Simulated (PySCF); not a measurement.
# Converge calculation of In

The run: converge calculation of In (1 atom in the cell). Method and program: Kohn-Sham DFT of a periodic cell in Gaussian orbitals, r2SCAN, DZVP-MOLOPT-SR/GTH-PBE, no spin polarisation (PySCF 2.14.0).

The structure derives from an entry of the Crystallography Open Database. It belongs to a series of runs on one base structure; here: density cutoff = 14.

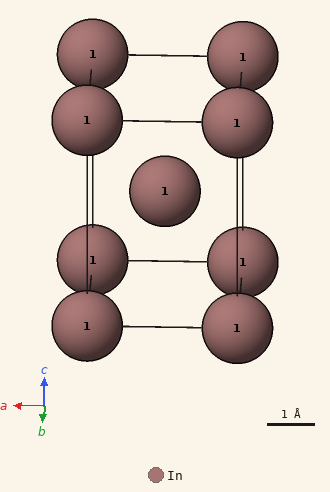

Fig. 1: The input geometry (spheres-only view of the cell 2 times as large as that of the calculation, set on its symmetry axes, seen at an oblique angle; atoms are numbered from 1 in the order of the input). An atom can appear more than once, as a periodic image.

Input
```python
import json
import numpy as np
from pyscf.pbc import gto, scf, dft, df

cell = gto.Cell()
cell.a = '''
 -1.6254700000    1.6254700000    2.4737000000
  1.6254700000   -1.6254700000    2.4737000000
  1.6254700000    1.6254700000   -2.4737000000'''
cell.atom = '''
In   0.0000000000    0.0000000000    0.0000000000'''
cell.unit = 'A'
cell.basis = 'DZVP-MOLOPT-SR-GTH-q13'
cell.pseudo = 'GTH-PBE-q13'
cell.ke_cutoff = 14  # hartree
cell.exp_to_discard = 0.02
cell.precision = 1e-08
cell.space_group_symmetry = True
cell.symmorphic = False
cell.max_memory = 2940  # MB
cell.verbose = 4
cell.build()

res = {}
kpts = cell.make_kpts([2, 2, 2], space_group_symmetry=True, time_reversal_symmetry=True)
cell.space_group_symmetry = False  # the mesh holds the operations; no search on the supercells of the integral code
mf = dft.KRKS(cell, kpts, xc='r2scan')
mf = mf.multigrid_numint()
mf = mf.smearing(sigma=0.00183747, method='fermi')  # hartree
mf.conv_tol = 1e-07
mf.max_cycle = 60

mf.kernel()
res.update(converged=bool(mf.converged), e_tot=mf.e_tot, nelec=cell.nelectron, nao=cell.nao, mesh=list(map(int, cell.mesh)), a=cell.lattice_vectors().tolist(), coords=cell.atom_coords().tolist(),
           mo_energy=[np.real(x).tolist() for x in mf.mo_energy], mo_occ=[np.real(x).tolist() for x in mf.mo_occ])
res.update(e_free=mf.e_free, e_zero=mf.e_zero)
res.update(kpts=kpts.kpts_scaled_ibz.tolist(), weights=kpts.weights_ibz.tolist())
res['parts'] = {k: float(np.real(v)) for k, v in mf.scf_summary.items() if np.isscalar(v)}
json.dump(res, open('results.json', 'w'))
if not mf.converged:
    raise SystemExit('SCF not converged')

print('levels (eV)')
for i, kp in enumerate(res['kpts'][:40]):
    print('k %7.4f %7.4f %7.4f  ' % tuple(kp), ' '.join('%.3f' % (x * 27.211386) for x in res['mo_energy'][i][:12]))

mf = mf.to_khf()  # unfold to the whole mesh
kpts = mf.kpts
# Mulliken populations
dm, s = np.asarray(mf.make_rdm1()), np.asarray(mf.get_ovlp())
sites = cell.aoslice_by_atom()[:, 2:]
tot = np.einsum('kij,kji->i', dm, s).real / len(kpts)
res['mulliken'] = [cell.atom_charge(i) - tot[a0:a1].sum() for i, (a0, a1) in enumerate(sites)]
print('Mulliken charges', np.round(res['mulliken'], 5))
res['meta_lowdin'] = mf.mulliken_meta()[1].tolist()
res['done'] = True
json.dump(res, open('results.json', 'w'))
```

Run as:
```bash
OMP_NUM_THREADS=2 python -u run.py > log
```

Log
```
UserWarning: Electron number 13 and spin 0 are not consistent in cell

  warnings.warn('Electron number %d and spin %d are not consistent '
Discarded 0 diffused primitive functions, 0 contracted functions

PySCF version 2.14.0

[INPUT] verbose = 4
[INPUT] num. atoms = 1
[INPUT] num. electrons = 13
[INPUT] charge = 0
[INPUT] spin (= nelec alpha-beta = 2S) = 0
[INPUT] symmetry False subgroup None
[INPUT] Mole.unit = A
[INPUT] Symbol           X                Y                Z      unit          X                Y                Z       unit  Magmom
[INPUT]  1 In     0.000000000000   0.000000000000   0.000000000000 AA    0.000000000000   0.000000000000   0.000000000000 Bohr   0.0

nuclear repulsion = -43.5099901328516
number of shells = 4
number of NR pGTOs = 96
number of NR cGTOs = 25
basis = DZVP-MOLOPT-SR-GTH-q13
ecp = {}
lattice vectors  a1 [-3.071693124, 3.071693124, 4.674615514]
                 a2 [3.071693124, -3.071693124, 4.674615514]
                 a3 [3.071693124, 3.071693124, -4.674615514]
dimension = 3
low_dim_ft_type = None
Cell volume = 176.426
exp_to_discard = 0.02
rcut = 33.531417647125146 (nimgs = [7 7 8])
precision = 1e-08
pseudo = GTH-PBE-q13
ke_cutoff = 14
    = [13 13 13] mesh (2197 PWs)
[Cell] Point group symbol:  4/mmm
time reversal: False
k-points in IBZ                         weights
  0:  0.000000,  0.000000,  0.000000    1/8
  1:  0.500000,  0.000000,  0.500000    4/8
  2:  0.500000,  0.500000,  0.000000    2/8
  3:  0.500000,  0.500000,  0.500000    1/8

******** <class 'pyscf.pbc.scf.smearing.SmearingKsymAdaptedKRKS'> ********
method = SmearingKsymAdaptedKRKS
initial guess = minao
damping factor = 0
level_shift factor = 0
DIIS = <class 'pyscf.scf.diis.CDIIS'>
diis_start_cycle = 1
diis_space = 8
diis_damp = 0
SCF conv_tol = 1e-07
SCF conv_tol_grad = None
SCF max_cycles = 60
direct_scf = True
direct_scf_tol = 1e-13

******** PBC SCF flags ********
N kpts (BZ) = 8
N kpts (IBZ) = 4
Exchange divergence treatment (exxdiv) = ewald
    madelung (= occupied orbital energy shift) = 0.2574555629162817
    Total energy shift due to Ewald probe charge = -1/2 * Nelec*madelung = -1.67346115896
DF object = <pyscf.pbc.df.fft.FFTDF object>
XC functionals = r2scan
small_rho_cutoff = 0
Uniform grid, mesh = [13 13 13]
Set gradient conv threshold to 0.000316228
nelec by numeric integration = 13.002588658126692
init E= -55.4821527884653
    sigma = 0.00183747  Optimized mu = 0.307952107592  entropy = 0.350816598305
nelec by numeric integration = 13.00252923047675
    Total E(T) = -55.4549275307846  Free energy = -55.4555721457594  E0 = -55.455249838272
cycle= 1 E= -55.4549275307846  delta_E= 0.0272  |g|= 0.202  |ddm|= 3.57
    sigma = 0.00183747  Optimized mu = 0.295956162076  entropy = 0.448716728068
nelec by numeric integration = 13.00258864083474
    Total E(T) = -55.4596680810278  Free energy = -55.4604925845541  E0 = -55.460080332791
cycle= 2 E= -55.4596680810278  delta_E= -0.00474  |g|= 0.127  |ddm|= 1.09
    sigma = 0.00183747  Optimized mu = 0.297016142581  entropy = 0.348907244585
nelec by numeric integration = 13.002565800907442
    Total E(T) = -55.4636346148048  Free energy = -55.4642757213995  E0 = -55.4639551681022
cycle= 3 E= -55.4636346148048  delta_E= -0.00397  |g|= 0.00332  |ddm|= 0.483
    sigma = 0.00183747  Optimized mu = 0.296505325165  entropy = 0.348322587477
nelec by numeric integration = 13.002566298689564
    Total E(T) = -55.4636381150092  Free energy = -55.464278147314  E0 = -55.4639581311616
cycle= 4 E= -55.4636381150092  delta_E= -3.5e-06  |g|= 0.000139  |ddm|= 0.0143
    sigma = 0.00183747  Optimized mu = 0.296520402685  entropy = 0.34833174465
nelec by numeric integration = 13.002566267710154
    Total E(T) = -55.4636381334967  Free energy = -55.4642781826275  E0 = -55.4639581580621
cycle= 5 E= -55.4636381334967  delta_E= -1.85e-08  |g|= 4.2e-06  |ddm|= 0.000514
    sigma = 0.00183747  Optimized mu = 0.296520227551  entropy = 0.348331406456
```

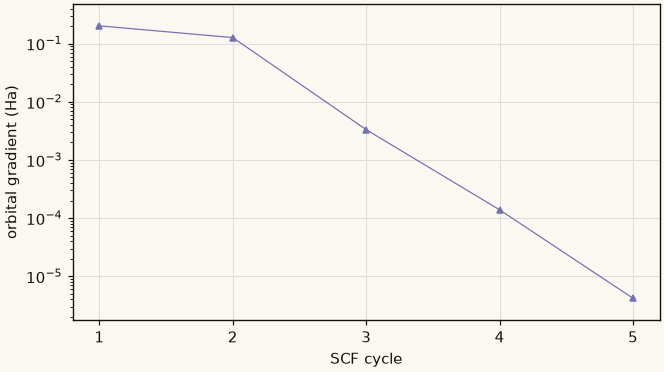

Fig. 2: Convergence of the self-consistent field: orbital gradient against the SCF cycle. The residual falls at every step.

```
nelec by numeric integration = 13.002566266939775
    Total E(T) = -55.4636381350234  Free energy = -55.4642781835328  E0 = -55.4639581592781
Extra cycle  E= -55.4636381350234  delta_E= -1.53e-09  |g|= 3.63e-07  |ddm|= 1.81e-05
converged SCF energy = -55.4636381350234
levels (eV)
k  0.0000  0.0000  0.0000   -4.754 -4.215 -3.687 -3.323 -3.178 0.106 21.758 21.758 21.970 25.330 26.648 27.592
k  0.5000  0.0000  0.5000   -4.511 -4.220 -3.559 -2.941 -2.614 5.652 6.679 18.366 20.176 24.396 24.583 26.702
k  0.5000  0.5000  0.0000   -4.393 -4.126 -3.591 -3.290 -2.337 8.069 8.460 13.896 14.539 18.823 19.017 35.569
k  0.5000  0.5000  0.5000   -4.803 -3.965 -3.499 -2.663 -2.242 7.055 7.411 15.322 15.323 19.783 20.723 37.934
Mulliken charges [0.]
 ** Mulliken pop on meta-lowdin orthogonal AOs **
 ** Mulliken pop  **
pop of  0 In 5s           1.48931
pop of  0 In 6s           0.00084
pop of  0 In 5px          0.47588
pop of  0 In 5py          0.47588
pop of  0 In 5pz          0.54743
pop of  0 In 6px          0.00005
pop of  0 In 6py          0.00005
pop of  0 In 6pz          0.00005
pop of  0 In 4dxy         1.99795
pop of  0 In 4dyz         1.99861
pop of  0 In 4dz^2        1.99867
pop of  0 In 4dxz         1.99861
pop of  0 In 4dx2-y2      1.99964
pop of  0 In 5dxy         0.00113
pop of  0 In 5dyz         0.00358
pop of  0 In 5dz^2        0.00521
pop of  0 In 5dxz         0.00358
pop of  0 In 5dx2-y2      0.00301
pop of  0 In 4f-3         0.00007
pop of  0 In 4f-2         0.00000
pop of  0 In 4f-1         0.00004
pop of  0 In 4f+0         0.00015
pop of  0 In 4f+1         0.00004
pop of  0 In 4f+2         0.00016
pop of  0 In 4f+3         0.00007
 ** Mulliken atomic charges  **
charge of    0In =      0.00000
```

Key numbers

```tsv
quantity	value
outcome	converged
space group (tolerance 0.01 Å)	I4/mmm (139)
electrons treated	13
free energy	−1509.2599 eV
total energy	−1509.2425 eV
Fermi energy	8.069 eV
gap on the k-point mesh	none (metallic)
hardware	2 threads of AMD EPYC (Zen 2), 12 GiB of memory available, shared host
wall time	7.1 s (CPU time 13 s)
peak memory	0.21 GiB
```

Remarks

Settings noted for this run: density cutoff = 14. The settings depart from the standard set-up of this series, which can bear on the numbers. Points of doubt noted for this run: coarse mesh; density mesh low for hard elements.
